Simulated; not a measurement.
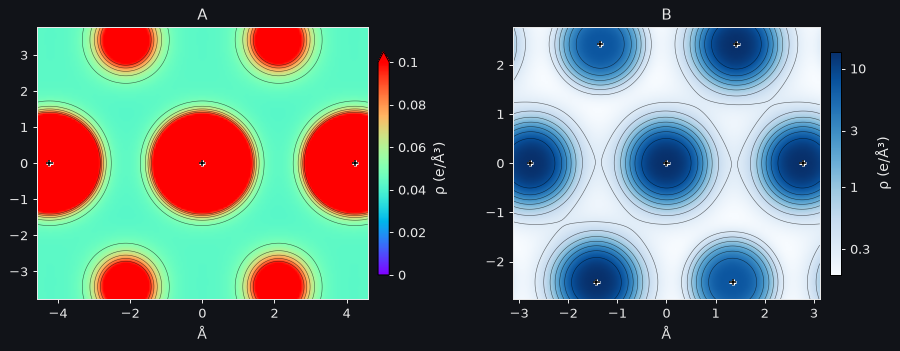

The valence electron density of 2 systems, each on a plane through atoms (crosses mark nuclei in the plane).

Theory: DFT PBEsol, scalar-relativistic, plane waves, PAW.

System 1: ScPd3, the (111) plane of the conventional cell. Space group P4/mmm; changed on purpose from its base cell (uniaxial strain along c, a, b and atoms relaxed: -2.0 %); computed without spin polarisation.

```
Sc Pd
1.0
     3.97339    0.00000    0.00000
     0.00000    3.97339    0.00000
     0.00000    0.00000    3.86403
Sc Pd
1 3
Direct
  0.00000 0.00000 0.00000
  0.00000 0.50000 0.50000
  0.50000 0.00000 0.50000
  0.50000 0.50000 0.00000
```

System 2: Sr, the (100) plane of the conventional cell. Space group P6₃/mmc; changed on purpose from its base cell (biaxial strain in the a-b plane, c and atoms relaxed: +1.0 %).

```
CELL_PARAMETERS angstrom
4.23648 0.00000 0.00000
-2.11824 3.66890 0.00000
0.00000 0.00000 6.84973
ATOMIC_POSITIONS crystal
Sr 0.33333 0.66667 0.25000
Sr 0.66667 0.33333 0.75000
```

> Which map belongs to which system?

Panel A is system 2, Sr: the plane holds Sr. Sr–Sr (4.24 Å): the density is about 0.04 e/Å³ at the midpoint. Panel B is system 1, ScPd3: the plane holds Sc and Pd. Sc–Pd (2.77 Å): the density is about 0.24 e/Å³ at the midpoint.

Timing: of two timed runs behind this (PBEsol cell relaxation; inputs of 2 to 4 atoms), the shorter took 32 s of wall time and the longer 2.8 min, on one thread of Arm Neoverse V1. Launch command: `dft run input.yaml --threads 1 --pin off --max-ram 2560MiB --backend cpu --events-out ev --progress --plain --runs-dir out`. The hosts were shared, so the times are rough. The program was a development build.
